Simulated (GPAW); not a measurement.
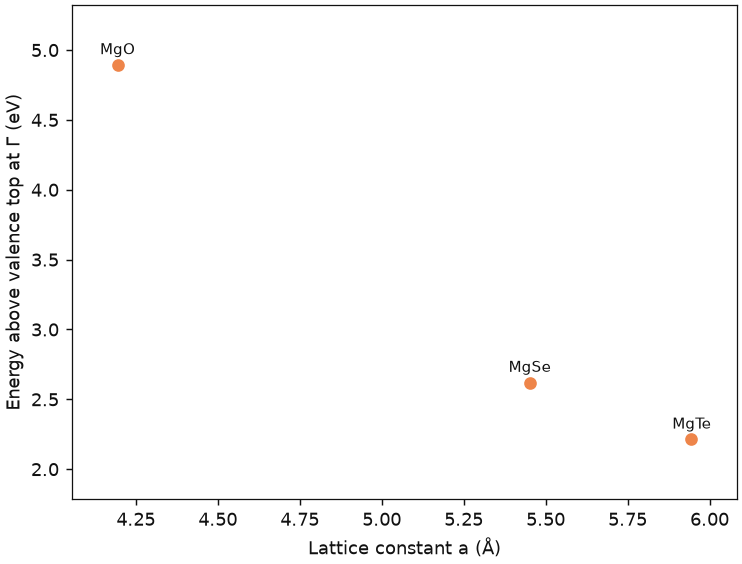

Lowest conduction level at Γ, counted from the valence-band top at Γ, for three rocksalt crystals against the lattice constant, each in its database cell. All by GPAW with PBE, without spin-orbit coupling, no moments; potentials: GPAW PAW data sets (gpaw-data 1.2.1).

How does the value at Γ change from O to Te?

MgO 4.89, MgSe 2.62 and MgTe 2.21 eV: it falls at each step to the heavier element.

```csv
compound,a (Å),k mesh,Γ (eV),smallest gap found (eV)
MgO,4.194,9×9×9,4.89,4.89
MgSe,5.451,8×8×8,2.62,1.82
MgTe,5.945,8×8×8,2.21,0.45
```

LDA, GGA and most meta-GGA functionals understate gaps. Spin-orbit coupling is left out, which matters for Te and Se. MgO: the cell is a database's computed one. The usual form of MgTe is wurtzite or NiAs-type. The cells aren't all at rest for this functional, so they lie at different pressures. In MgSe and MgTe the smallest gap lies off the points plotted.

Time and hardware: 3 timed runs behind this (PBE single point; inputs of 2 atoms) took 8.4 to 41 s of wall time each, on one thread of various Arm Neoverse and Intel Xeon processors. The hosts were shared with other jobs.
